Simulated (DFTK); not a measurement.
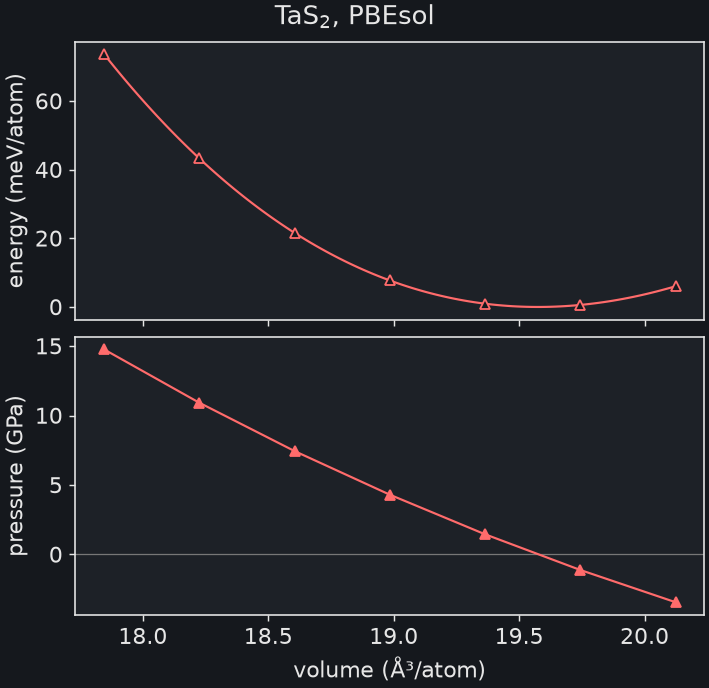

The figure shows the energy and pressure against volume for TaS₂, space group P-3m1 (No. 164).

Starting cell:
```yaml
crystal:
  lattice:
    - [3.35000, 0.00000, 0.00000]
    - [-1.67500, 2.90119, 0.00000]
    - [0.00000, 0.00000, 5.86000]
  atoms:
    - { symbol: Ta, position: [0.00000, 0.00000, 0.00000] }
    - { symbol: S, position: [0.66667, 0.33333, 0.75000] }
    - { symbol: S, position: [0.33333, 0.66667, 0.25000] }
```

Computed with DFTK 0.8.2: plane-wave DFT, no spin polarisation; energies at scaled volumes of the given cell, shape and fractions fixed, counted from the fit's minimum, third-order Birch-Murnaghan fit. Level: PBEsol.

| setting | value |
| --- | --- |
| k mesh | 9×9×5 |
| occupations | Fermi–Dirac |
| smearing width | 0.05 eV |
| potentials | dojo.nc.sr.pbesol.v0_4_1.standard |
| wave cutoff | 952.4 eV |

**How stiff is the solid, and where is its volume at rest?**

A third-order Birch–Murnaghan fit gives V0 = 19.57 Å³/atom, B0 = 132 GPa and B′ = 4.1.

**Read off the course of the pressure.**

It falls from 14.76 GPa at volume 17.85 Å³/atom to −3.44 GPa at 20.12 Å³/atom, and changes sign near 19.58 Å³/atom.

Limits of the calculation: the atomic fractions, and in a volume scan the shape, are frozen while scaling, which makes layered, chain and framework solids too stiff.

A run of the PBEsol equation of state behind this (3 atoms in its input) took 37 min on one thread of Intel Xeon Platinum 8259CL (Skylake/Cascade Lake). The command was `julia --threads=1 run.jl`. The host was shared with other jobs.
